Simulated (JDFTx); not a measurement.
Run report: TiTe2, geometry relaxation (part 1 of 3)

System: TiTe2 (P-3m1, 3 atoms in the cell).
Method: Kohn-Sham DFT of a periodic cell, PBEsol, PseudoDojo-SR-PBEsol-0.4.1-standard, no spin polarisation (JDFTx 1.7.0 (patched build)).

The structure derives from an entry of the Crystallography Open Database.

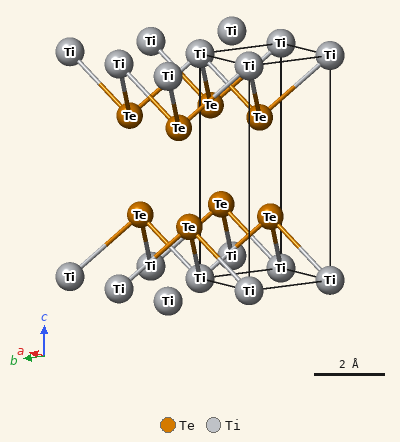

**Figure 1.** The input geometry (ball-and-stick view of the cell of the calculation, repeated 2 × 2 × 1, seen at an oblique angle). An atom can appear more than once, as a periodic image.

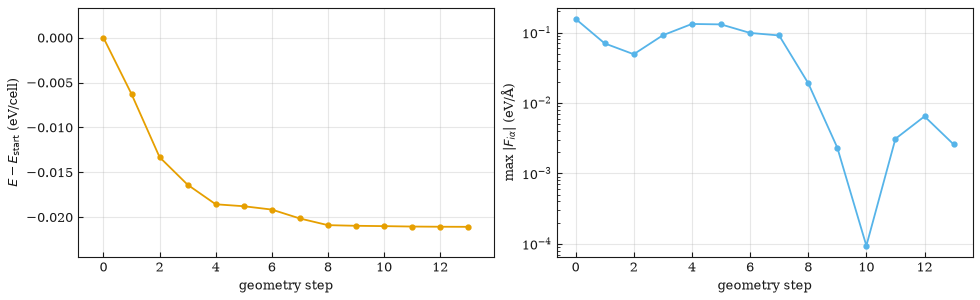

**Figure 2.** Progress of the relaxation, step by step (steps are counted from 0).

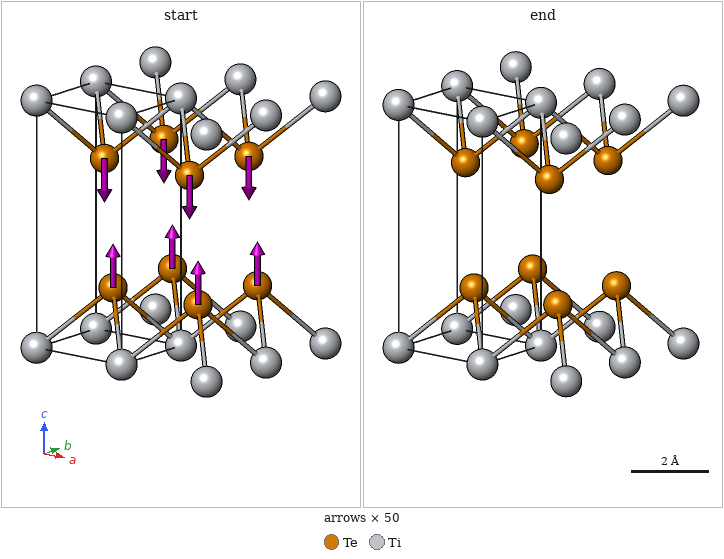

**Figure 3.** Before (left) and after (right) the relaxation, at one scale (ball-and-stick view of the cell of the calculation, repeated 2 × 2 × 1, seen slightly off an axis). The pink arrows give the displacements (without the part carried along by the change of the cell), magnified 50 times. The energy falls by 21.1 meV per cell of the calculation in 13 geometry steps. Largest force component: 0.16 eV/Å at the start, 0.0026 eV/Å at the end. The largest moves relative to the cell, 0.023 Å, are those of Te1 and Te2. Ti stays in place. The volume changes by −4.4 %, with a = b 3.777 → 3.725 Å (−1.4 %), c 6.498 → 6.384 Å (−1.8 %). Among the contacts that change: Te1–Ti3 2.770 → 2.742 Å. The space group stays P-3m1 (No. 164). (Atoms are counted from 1 in the order of the input.)

These pictures come from the run below.

The input:
```
lattice \
    7.1374955727    -3.5687477864     0.0000000000 \
    0.0000000000     6.1812524854     0.0000000000 \
    0.0000000000     0.0000000000    12.2794403578
coords-type Cartesian
ion Te    -0.0000000004     4.1208349905     9.0524034318 1
ion Te     3.5687477867     2.0604174949     3.2270369260 1
ion Ti     0.0000000000     0.0000000000     0.0000000000 1

ion-species pseudo/Te.upf
ion-species pseudo/Ti.upf
elec-cutoff 42 336
elec-ex-corr gga-PBEsol
kpoint-folding 5 5 3
elec-smearing Fermi 0.0018374661
elec-n-bands 30
electronic-SCF nIterations 100 energyDiffThreshold 1e-09
electronic-minimize nIterations 30 energyDiffThreshold 1e-7
forces-output-coords Cartesian
lattice-minimize nIterations 40 energyDiffThreshold 1e-6

dump-name run.$VAR
dump End Ecomponents EigStats BandEigs Kpoints Forces Stress ElecDensity Dtot KEdensity
```

Launch command:
```bash
jdftx -c 1 -i TiTe2.in -o TiTe2.out
```

Log:
```
*************** JDFTx 1.7.0 (patched build) ***************

Input parsed successfully to the following command list (including defaults):
[... the input with its defaults ...]

---------- Setting up symmetries ----------

Found 24 point-group symmetries of the bravais lattice
Found 12 space-group symmetries with basis
Applied RMS atom displacement 3.5486e-10 bohrs to make symmetries exact.

---------- Initializing the Grid ----------
R =
[       7.1375     -3.56875            0  ]
[            0      6.18125            0  ]
[            0            0      12.2794  ]
unit cell volume = 541.752
G =
[   0.880307   0.508245         -0  ]
[          0    1.01649          0  ]
[          0         -0   0.511683  ]
Minimum fftbox size, Smin = [  60  60  104  ]
Chosen fftbox size, S = [  60  60  108  ]

---------- Initializing tighter grid for wavefunction operations ----------
R =
[       7.1375     -3.56875            0  ]
[            0      6.18125            0  ]
[            0            0      12.2794  ]
unit cell volume = 541.752
G =
[   0.880307   0.508245         -0  ]
[          0    1.01649          0  ]
[          0         -0   0.511683  ]
Minimum fftbox size, Smin = [  44  44  72  ]
Chosen fftbox size, S = [  48  48  72  ]

---------- Exchange Correlation functional ----------
Initalized PBEsol GGA exchange.
Initalized PBEsol GGA correlation.

---------- Setting up pseudopotentials ----------
Width of ionic core gaussian charges (only for fluid interactions / plotting) set to 0

Reading pseudopotential file 'pseudo/Te.upf':
  'Te' pseudopotential, 'PBESOL' functional
  Generated using ONCVPSP code by D. R. Hamann
  16 valence electrons, 3 orbitals, 6 projectors, 1001 radial grid points, with lMax = 2
    4D    l: 2   occupation: 10.0   eigenvalue: -1.528329
    5S    l: 0   occupation:  2.0   eigenvalue: -0.556831
    5P    l: 1   occupation:  4.0   eigenvalue: -0.219319
  Core radius for overlap checks: 2.04 bohrs.

Reading pseudopotential file 'pseudo/Ti.upf':
  'Ti' pseudopotential, 'PBESOL' functional
  Generated using ONCVPSP code by D. R. Hamann
  12 valence electrons, 4 orbitals, 6 projectors, 1001 radial grid points, with lMax = 2
    3S    l: 0   occupation:  2.0   eigenvalue: -2.295026
    3P    l: 1   occupation:  6.0   eigenvalue: -1.424955
    3D    l: 2   occupation:  2.0   eigenvalue: -0.157121
    4S    l: 0   occupation:  2.0   eigenvalue: -0.164537
  Core radius for overlap checks: 1.61 bohrs.

Initialized 2 species with 3 total atoms.

Folded 1 k-points by 5x5x3 to 75 k-points.

---------- Setting up k-points, bands, fillings ----------
Reduced to 12 k-points under symmetry.
Computing the number of bands and number of electrons
Calculating initial fillings.
nElectrons:  44.000000   nBands: 30   nStates: 12

----- Setting up reduced wavefunction bases (one per k-point) -----
average nbasis = 7042.147 , ideal nbasis = 7043.181

---------- Setting up ewald sum ----------
Optimum gaussian width for ewald sums = 2.708051 bohr.
Real space sum over 1521 unit cells with max indices [  6  6  4  ]
Reciprocal space sum over 2057 terms with max indices [  5  5  8  ]

---------- Allocating electronic variables ----------
Initializing wave functions:  linear combination of atomic orbitals
Note: number of bands (30) exceeds available atomic orbitals (28)
Te pseudo-atom occupations:   s ( 2 )  p ( 4 )  d ( 10 )
Ti pseudo-atom occupations:   s ( 2 2 )  p ( 6 )  d ( 2 )
	FillingsUpdate:  mu: +0.404971248  nElectrons: 44.000000
LCAOMinimize: Iter:   0  F: -244.9527076411140740  |grad|_K:  6.876e-04  alpha:  1.000e+00
	FillingsUpdate:  mu: +0.396537798  nElectrons: 44.000000
LCAOMinimize: Iter:   1  F: -244.9542898733540426  |grad|_K:  5.773e-04  alpha:  6.429e-01  linmin:  5.363e-05  cgtest: -6.544e-02
	FillingsUpdate:  mu: +0.401155662  nElectrons: 44.000000
[... 8 lines of inner loops ...]
LCAOMinimize: Iter:   5  F: -244.9544812658526496  |grad|_K:  1.072e-05  alpha:  4.812e-01  linmin: -1.128e-04  cgtest: -5.380e-05
	FillingsUpdate:  mu: +0.401694049  nElectrons: 44.000000
LCAOMinimize: Iter:   6  F: -244.9544813522548168  |grad|_K:  1.098e-06  alpha:  1.389e-01  linmin: -5.947e-04  cgtest: -6.180e-03
LCAOMinimize: Converged (|Delta F|<1.000000e-06 for 2 iters).

--------- Lattice Minimization ---------

-------- Electronic minimization -----------
Will mix electronic density at each iteration.
	FillingsUpdate:  mu: +0.401694049  nElectrons: 44.000000
	FillingsUpdate:  mu: +0.389357346  nElectrons: 44.000000
SCF: Cycle:  0   F: -244.990560203147965   dF: -3.608e-02   |Residual|: 1.324e-01   |deigs|: 6.416e-02
	FillingsUpdate:  mu: +0.382096281  nElectrons: 44.000000
SCF: Cycle:  1   F: -245.046027984281864   dF: -5.547e-02   |Residual|: 5.664e-02   |deigs|: 1.457e-02
	FillingsUpdate:  mu: +0.379157062  nElectrons: 44.000000
SCF: Cycle:  2   F: -245.060157332536278   dF: -1.413e-02   |Residual|: 1.824e-02   |deigs|: 8.966e-03
	FillingsUpdate:  mu: +0.377715937  nElectrons: 44.000000
SCF: Cycle:  3   F: -245.058861544738846   dF: +1.296e-03   |Residual|: 1.863e-02   |deigs|: 2.399e-03
	FillingsUpdate:  mu: +0.379321463  nElectrons: 44.000000
SCF: Cycle:  4   F: -245.060374816337969   dF: -1.513e-03   |Residual|: 4.159e-03   |deigs|: 1.943e-03
	FillingsUpdate:  mu: +0.379072877  nElectrons: 44.000000
SCF: Cycle:  5   F: -245.060405012567145   dF: -3.020e-05   |Residual|: 1.777e-03   |deigs|: 3.711e-04
	FillingsUpdate:  mu: +0.379275979  nElectrons: 44.000000
SCF: Cycle:  6   F: -245.060407452629903   dF: -2.440e-06   |Residual|: 4.718e-04   |deigs|: 3.392e-04
	FillingsUpdate:  mu: +0.379297334  nElectrons: 44.000000
SCF: Cycle:  7   F: -245.060407809076622   dF: -3.564e-07   |Residual|: 3.031e-04   |deigs|: 2.361e-05
	FillingsUpdate:  mu: +0.379282274  nElectrons: 44.000000
SCF: Cycle:  8   F: -245.060407941217477   dF: -1.321e-07   |Residual|: 4.216e-05   |deigs|: 3.357e-05
	FillingsUpdate:  mu: +0.379281178  nElectrons: 44.000000
SCF: Cycle:  9   F: -245.060407950841494   dF: -9.624e-09   |Residual|: 2.004e-05   |deigs|: 8.834e-06
	FillingsUpdate:  mu: +0.379281621  nElectrons: 44.000000
SCF: Cycle: 10   F: -245.060407953521917   dF: -2.680e-09   |Residual|: 1.463e-05   |deigs|: 1.183e-05
	FillingsUpdate:  mu: +0.379282804  nElectrons: 44.000000
SCF: Cycle: 11   F: -245.060407954607371   dF: -1.085e-09   |Residual|: 4.487e-06   |deigs|: 1.243e-05
	FillingsUpdate:  mu: +0.379282667  nElectrons: 44.000000
SCF: Cycle: 12   F: -245.060407954791714   dF: -1.843e-10   |Residual|: 8.098e-07   |deigs|: 6.657e-06
	FillingsUpdate:  mu: +0.379282610  nElectrons: 44.000000
SCF: Cycle: 13   F: -245.060407954849808   dF: -5.809e-11   |Residual|: 6.434e-07   |deigs|: 3.283e-06
SCF: Converged (|Delta E|<1.000000e-09 for 2 iters).

Setting wave functions to eigenvectors of Hamiltonian
# Lattice vectors:
R =
[       7.1375     -3.56875            0  ]
[            0      6.18125            0  ]
[            0            0      12.2794  ]
unit cell volume = 541.752

# Strain tensor in Cartesian coordinates:
[            0            0            0  ]
[            0            0            0  ]
[            0            0            0  ]

# Stress tensor in Cartesian coordinates [Eh/a0^3]:
[  7.62458e-05            0            0  ]
[            0  7.62458e-05            0  ]
[            0            0  6.72347e-05  ]

# Ionic positions in cartesian coordinates:
ion Te  -0.000000000033334   4.120834990266666   9.052403431800000 1
ion Te   3.568747786333333   2.060417495133333   3.227036925999999 1
ion Ti  -0.000000000000000  -0.000000000000000  -0.000000000000000 1

# Forces in Cartesian coordinates:
force Te  -0.000000000000000   0.000000000000000   0.003042023644206 1
force Te   0.000000000000000   0.000000000000000  -0.003042023644202 1
force Ti  -0.000000000000000   0.000000000000000   0.000000000000000 1

# Energy components:
   Eewald =     -159.2326701599833143
       EH =       67.4626966334226239
     Eloc =     -197.9940801649288744
      Enl =      -58.7520320148609443
      Exc =      -57.4172373176539068
 Exc_core =       23.6763878882443528
       KE =      137.1969960508656641
-------------------------------------
     Etot =     -245.0599390848944381
       TS =        0.0004688699553610
-------------------------------------
        F =     -245.0604079548498078

LatticeMinimize: Iter:   0  F: -245.060407954849808  |grad|_K:  9.477e-03

#--- Lowdin population analysis ---
# oxidation-state Te -0.167 -0.167
# oxidation-state Ti +0.520

-------- Electronic minimization -----------
Will mix electronic density at each iteration.
	FillingsUpdate:  mu: +0.379282610  nElectrons: 44.000000
	FillingsUpdate:  mu: +0.380306164  nElectrons: 44.000000
SCF: Cycle:  0   F: -245.060491928592256   dF: -3.755e-06   |Residual|: 4.441e-04   |deigs|: 3.801e-06
	FillingsUpdate:  mu: +0.380393630  nElectrons: 44.000000
SCF: Cycle:  1   F: -245.060491405284068   dF: +5.233e-07   |Residual|: 7.627e-04   |deigs|: 1.135e-04
	FillingsUpdate:  mu: +0.380336003  nElectrons: 44.000000
SCF: Cycle:  2   F: -245.060493474522133   dF: -2.069e-06   |Residual|: 1.448e-04   |deigs|: 7.304e-05
	FillingsUpdate:  mu: +0.380327314  nElectrons: 44.000000
SCF: Cycle:  3   F: -245.060493497568473   dF: -2.305e-08   |Residual|: 3.649e-05   |deigs|: 1.529e-05
	FillingsUpdate:  mu: +0.380330085  nElectrons: 44.000000
SCF: Cycle:  4   F: -245.060493502936851   dF: -5.368e-09   |Residual|: 1.228e-05   |deigs|: 3.686e-06
	FillingsUpdate:  mu: +0.380330140  nElectrons: 44.000000
SCF: Cycle:  5   F: -245.060493504166629   dF: -1.230e-09   |Residual|: 4.638e-06   |deigs|: 9.225e-07
	FillingsUpdate:  mu: +0.380330131  nElectrons: 44.000000
SCF: Cycle:  6   F: -245.060493504438881   dF: -2.723e-10   |Residual|: 1.650e-06   |deigs|: 6.110e-07
	FillingsUpdate:  mu: +0.380330171  nElectrons: 44.000000
SCF: Cycle:  7   F: -245.060493504521531   dF: -8.265e-11   |Residual|: 5.044e-07   |deigs|: 1.586e-06
SCF: Converged (|Delta E|<1.000000e-09 for 2 iters).

Setting wave functions to eigenvectors of Hamiltonian
LatticeMinimize: 	Wolfe criterion not satisfied: alpha: 1  (E-E0)/|gdotd0|: -0.952448  gdotd/gdotd0: 0.903681 (taking cubic step)

-------- Electronic minimization -----------
Will mix electronic density at each iteration.
	FillingsUpdate:  mu: +0.380330171  nElectrons: 44.000000
	FillingsUpdate:  mu: +0.382383510  nElectrons: 44.000000
SCF: Cycle:  0   F: -245.060633122604003   dF: -1.615e-05   |Residual|: 8.994e-04   |deigs|: 1.156e-05
	FillingsUpdate:  mu: +0.382556220  nElectrons: 44.000000
SCF: Cycle:  1   F: -245.060629990862736   dF: +3.132e-06   |Residual|: 1.542e-03   |deigs|: 2.309e-04
	FillingsUpdate:  mu: +0.382441246  nElectrons: 44.000000
SCF: Cycle:  2   F: -245.060638359366408   dF: -8.369e-06   |Residual|: 2.778e-04   |deigs|: 1.479e-04
	FillingsUpdate:  mu: +0.382425305  nElectrons: 44.000000
SCF: Cycle:  3   F: -245.060638420416808   dF: -6.105e-08   |Residual|: 8.368e-05   |deigs|: 2.803e-05
	FillingsUpdate:  mu: +0.382431394  nElectrons: 44.000000
SCF: Cycle:  4   F: -245.060638436324098   dF: -1.591e-08   |Residual|: 2.630e-05   |deigs|: 8.278e-06
	FillingsUpdate:  mu: +0.382433626  nElectrons: 44.000000
SCF: Cycle:  5   F: -245.060638438580014   dF: -2.256e-09   |Residual|: 1.107e-05   |deigs|: 3.508e-06
	FillingsUpdate:  mu: +0.382432968  nElectrons: 44.000000
SCF: Cycle:  6   F: -245.060638439489026   dF: -9.090e-10   |Residual|: 4.463e-06   |deigs|: 9.774e-07
	FillingsUpdate:  mu: +0.382433357  nElectrons: 44.000000
SCF: Cycle:  7   F: -245.060638439723590   dF: -2.346e-10   |Residual|: 9.508e-07   |deigs|: 6.638e-07
SCF: Converged (|Delta E|<1.000000e-09 for 2 iters).

Setting wave functions to eigenvectors of Hamiltonian
# Lattice vectors:
R =
[      7.12419      -3.5621            0  ]
[  1.07568e-13      6.16973            0  ]
[            0            0      12.2593  ]
unit cell volume = 538.848

# Strain tensor in Cartesian coordinates:
[  -0.00186391  1.49788e-14            0  ]
[  1.50708e-14  -0.00186391            0  ]
[            0            0   -0.0016437  ]

# Stress tensor in Cartesian coordinates [Eh/a0^3]:
[  6.13778e-05            0            0  ]
[            0  6.13778e-05            0  ]
[            0            0  4.79693e-05  ]

# Ionic positions in cartesian coordinates:
ion Te  -0.000000000033210   4.113154139817612   9.046638380722712 1
ion Te   3.562095974721983   2.056577069908859   3.212618237947765 1
ion Ti  -0.000000000000000  -0.000000000000000  -0.000000000000000 1

# Forces in Cartesian coordinates:
force Te   0.000000000000000   0.000000000000000   0.001363960663971 1
force Te  -0.000000000000000   0.000000000000000  -0.001363960663971 1
force Ti   0.000000000000000  -0.000000000000000  -0.000000000000000 1

# Energy components:
   Eewald =     -159.3584684231747985
       EH =       67.4606198349646462
     Eloc =     -197.8767990962934391
      Enl =      -58.7497103880307918
      Exc =      -57.4242922097659871
 Exc_core =       23.6763878236760767
       KE =      137.2120975685812425
-------------------------------------
     Etot =     -245.0601648900430689
       TS =        0.0004735496805082
-------------------------------------
        F =     -245.0606384397235900

LatticeMinimize: Iter:   1  F: -245.060638439723590  |grad|_K:  6.833e-03  alpha:  3.000e+00  linmin: -2.687e-01

#--- Lowdin population analysis ---
# oxidation-state Te -0.163 -0.163
# oxidation-state Ti +0.512

-------- Electronic minimization -----------
Will mix electronic density at each iteration.
	FillingsUpdate:  mu: +0.382433357  nElectrons: 44.000000
	FillingsUpdate:  mu: +0.388936095  nElectrons: 44.000000
SCF: Cycle:  0   F: -245.060860496786859   dF: -5.177e-05   |Residual|: 2.877e-03   |deigs|: 3.036e-05
	FillingsUpdate:  mu: +0.388386708  nElectrons: 44.000000
SCF: Cycle:  1   F: -245.060829320143540   dF: +3.118e-05   |Residual|: 4.053e-03   |deigs|: 7.060e-04
	FillingsUpdate:  mu: +0.388717338  nElectrons: 44.000000
SCF: Cycle:  2   F: -245.060896421150460   dF: -6.710e-05   |Residual|: 5.397e-04   |deigs|: 4.425e-04
	FillingsUpdate:  mu: +0.388685698  nElectrons: 44.000000
SCF: Cycle:  3   F: -245.060896970358300   dF: -5.492e-07   |Residual|: 6.365e-05   |deigs|: 5.677e-05
	FillingsUpdate:  mu: +0.388683950  nElectrons: 44.000000
SCF: Cycle:  4   F: -245.060896991798529   dF: -2.144e-08   |Residual|: 4.481e-05   |deigs|: 2.018e-06
	FillingsUpdate:  mu: +0.388680691  nElectrons: 44.000000
SCF: Cycle:  5   F: -245.060897001663335   dF: -9.865e-09   |Residual|: 1.281e-05   |deigs|: 3.968e-06
	FillingsUpdate:  mu: +0.388679853  nElectrons: 44.000000
SCF: Cycle:  6   F: -245.060897003961287   dF: -2.298e-09   |Residual|: 4.666e-06   |deigs|: 1.293e-06
	FillingsUpdate:  mu: +0.388679385  nElectrons: 44.000000
SCF: Cycle:  7   F: -245.060897004538731   dF: -5.774e-10   |Residual|: 1.533e-06   |deigs|: 9.091e-07
	FillingsUpdate:  mu: +0.388679258  nElectrons: 44.000000
SCF: Cycle:  8   F: -245.060897004682005   dF: -1.433e-10   |Residual|: 1.127e-06   |deigs|: 1.758e-07
SCF: Converged (|Delta E|<1.000000e-09 for 2 iters).

Setting wave functions to eigenvectors of Hamiltonian
# Lattice vectors:
R =
[      7.09627     -3.54814            0  ]
[  3.32154e-13      6.14555            0  ]
[            0            0      12.2238  ]
unit cell volume = 533.087

# Strain tensor in Cartesian coordinates:
[  -0.00577574  4.63897e-14            0  ]
[  4.65365e-14  -0.00577574            0  ]
[            0            0  -0.00452885  ]

# Stress tensor in Cartesian coordinates [Eh/a0^3]:
[   3.4761e-05            0            0  ]
[            0   3.4761e-05            0  ]
[            0            0  1.94621e-05  ]

# Ionic positions in cartesian coordinates:
ion Te  -0.000000000032950   4.097034131458351   9.027498420558610 1
ion Te   3.548135637974065   2.048517065729341   3.196330179521299 1
ion Ti  -0.000000000000000  -0.000000000000000  -0.000000000000000 1

# Forces in Cartesian coordinates:
force Te   0.000000000000000  -0.000000000000000  -0.000956529858647 1
force Te  -0.000000000000000   0.000000000000000   0.000956529858647 1
force Ti   0.000000000000000  -0.000000000000000  -0.000000000000000 1

# Energy components:
   Eewald =     -159.7983494712542836
       EH =       67.2745093777806034
     Eloc =     -197.2684734641274531
      Enl =      -58.7469299119971424
      Exc =      -57.4364016798917234
 Exc_core =       23.6763877443523434
       KE =      137.2388407065946012
-------------------------------------
     Etot =     -245.0604166985430652
       TS =        0.0004803061389447
```
